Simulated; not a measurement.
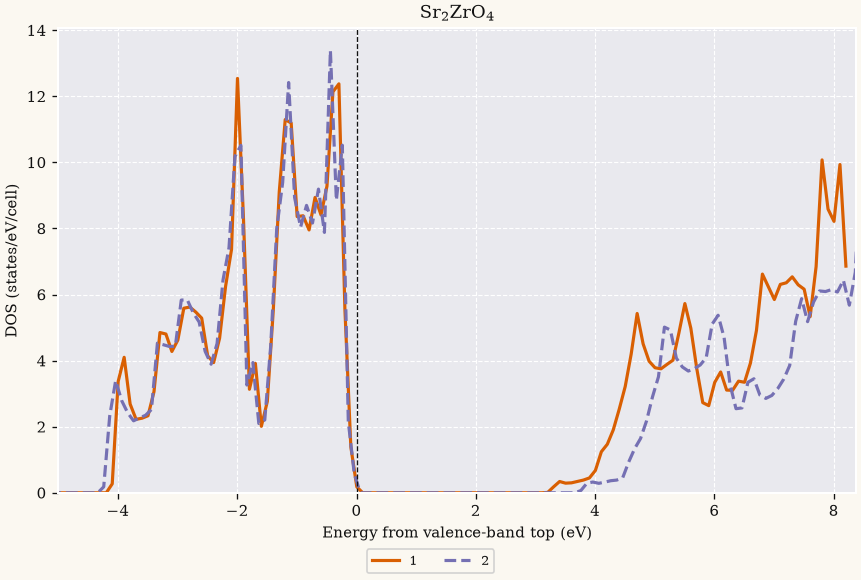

Total densities of states of Sr₂ZrO₄, space group I4/mmm (No. 139), 7 atoms in the cell, by two methods on the same cell. Each is counted from its own valence-band top.

### Which curve is which? The methods: PBE, r2SCAN.

1 is PBE; 2 is r2SCAN. PBE gives a gap of 3.21 eV and r2SCAN gives a gap of 3.72 eV.

Settings. PBE: DFT PBE, scalar-relativistic, plane waves, PAW, no spin polarisation, 8×8×8 k mesh, 420 eV cutoff, Gaussian smearing of 0.02 eV. r2SCAN: DFT r2SCAN, scalar-relativistic, plane waves, PAW, no spin polarisation, 8×8×8 k mesh, 500 eV cutoff, Gaussian smearing of 0.02 eV.

Wall times with 7 atoms in the input: PBE single point, 2.4 min; r2SCAN single point, 3.3 min. They ran on one thread of Arm Neoverse V1. This isn't a like-for-like benchmark. The hosts were shared, and the program was a development build.
